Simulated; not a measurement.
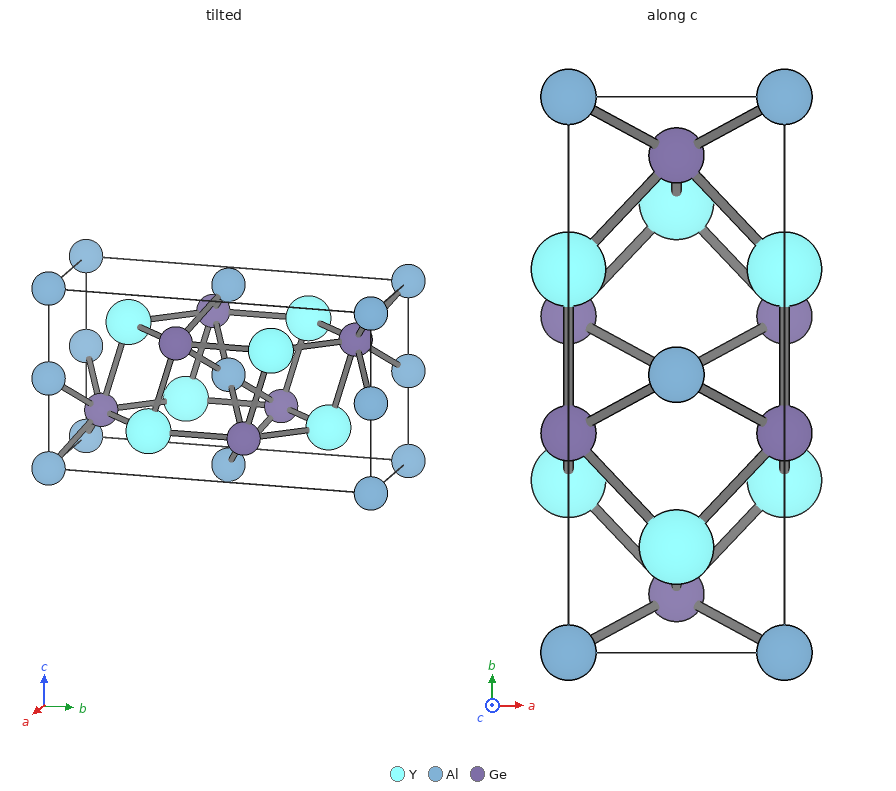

The crystal in a ball-and-stick representation, seen slightly off an axis and along the c axis. The conventional unit cell is outlined; an atom on or near a face, edge or corner is repeated at each equivalent position.

YAlGe, space group Cmcm (No. 63), a = 4.065 Å, b = 10.460 Å, c = 5.789 Å, α = 90.00°, β = 90.00°, γ = 90.00°. The model was built from a structure as deposited in the Crystallography Open Database. Earlier steps of the study may have refined or changed the cell and positions. The program was used for an electronic-structure calculation on it.

This one geometry was computed with an electronic-structure code (DFT, plane waves, PAW) at four levels of theory: r2SCAN, PBE with spin-orbit coupling, PBE and PBEsol.

### Which level gives the highest pressure at this volume, and what does that say about its equilibrium volume?

Highest: PBE with spin-orbit coupling (0.0 GPa) and PBE (0.0 GPa), which points to the largest equilibrium volume. Lowest, with the smallest volume: PBEsol (-2.8 GPa). Levels within 0.5 GPa of each other can't be told apart.

### How does the band gap change with the level of theory?

All levels give a metal.

### Collect the results in a table.

| level | cutoff (eV) | k-mesh of the run's cell | gap (eV) | pressure (GPa) |
| --- | --- | --- | --- | --- |
| r2SCAN | 500 | 10×10×6 | metal | -1.0 |
| PBE with spin-orbit coupling | 420 | 10×10×6 | metal | 0.0 |
| PBE | 420 | 10×10×6 | metal | 0.0 |
| PBEsol | 420 | 10×10×6 | metal | -2.8 |

Gaps are taken on the k-mesh, the band path or extra points of each run.

Wall time of the runs with 6 atoms in the input: PBE single point, 96 s; PBEsol single point, 1.8 min; r2SCAN single point, 2.4 min; PBE single point with spin-orbit coupling, 3.4 min. They ran on one thread (processor not recorded). The times give a sense of scale, and aren't a controlled comparison. The program was a development build.
